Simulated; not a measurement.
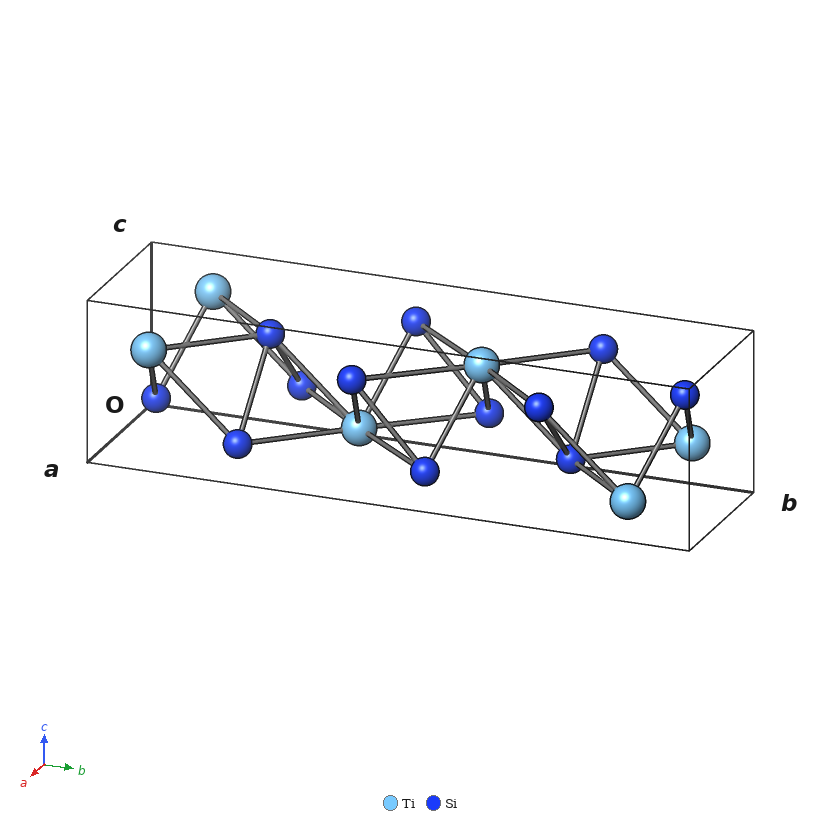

For TiSi₂, the geometry relaxed at fixed volume with the program, DFT PBE, scalar-relativistic, plane waves, PAW: one unit cell is drawn above. All values are computed from the atomic coordinates in the standard setting (tolerance 0.002 Å).

```yaml
crystal:
  lattice:
    - [3.49042, 0.00000, 0.00000]
    - [0.00000, 13.15029, 0.00000]
    - [0.00000, 0.00000, 3.52631]
  atoms:
    - { symbol: Ti, position: [0.50000, 0.60186, 0.75000] }
    - { symbol: Ti, position: [0.00000, 0.89814, 0.25000] }
    - { symbol: Si, position: [0.50000, 0.93924, 0.75000] }
    - { symbol: Si, position: [0.00000, 0.56076, 0.25000] }
    - { symbol: Si, position: [0.00000, 0.75033, 0.75000] }
    - { symbol: Si, position: [0.50000, 0.74967, 0.25000] }
    - { symbol: Ti, position: [0.00000, 0.10186, 0.75000] }
    - { symbol: Ti, position: [0.50000, 0.39814, 0.25000] }
    - { symbol: Si, position: [0.00000, 0.43924, 0.75000] }
    - { symbol: Si, position: [0.50000, 0.06076, 0.25000] }
    - { symbol: Si, position: [0.50000, 0.25033, 0.75000] }
    - { symbol: Si, position: [0.00000, 0.24967, 0.25000] }
```

> What is its point group?

mmm (D2h), order 8, orthorhombic system: three twofold axes, three mirror planes, an inversion centre.

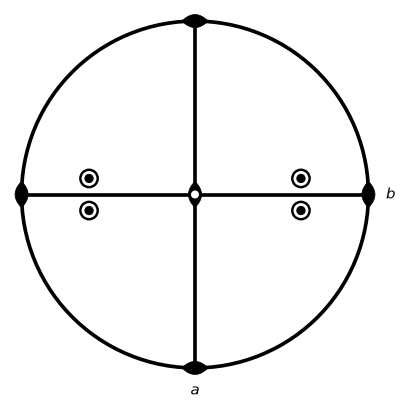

Stereographic projection: filled dots lie in the upper hemisphere, open rings in the lower; heavy lines are mirror planes (a heavy rim: a mirror in the plane of the page); lens, triangle, square and hexagon are 2-, 3-, 4- and 6-fold axes, a lens in an open square is −4, a triangle in an open hexagon −6; thin dashed diameters join the ends of axes that lie in the page; a small open circle marks inversion. The poles are one general form. The c axis points at the viewer.

> What does this class allow?

Class mmm is centrosymmetric, so neither piezoelectric nor pyroelectric; it is not chiral. Its Laue class is mmm.

Cost: the PBE fixed-volume relaxation behind this (6 atoms in its input) took 1.9 min of wall time on one thread of Arm Neoverse V1. Command: `dft run input.yaml --threads 1 --pin off --max-ram 2560MiB --backend cpu --events-out ev --progress --plain --runs-dir out`. The host was shared with other jobs. The program was a development build.
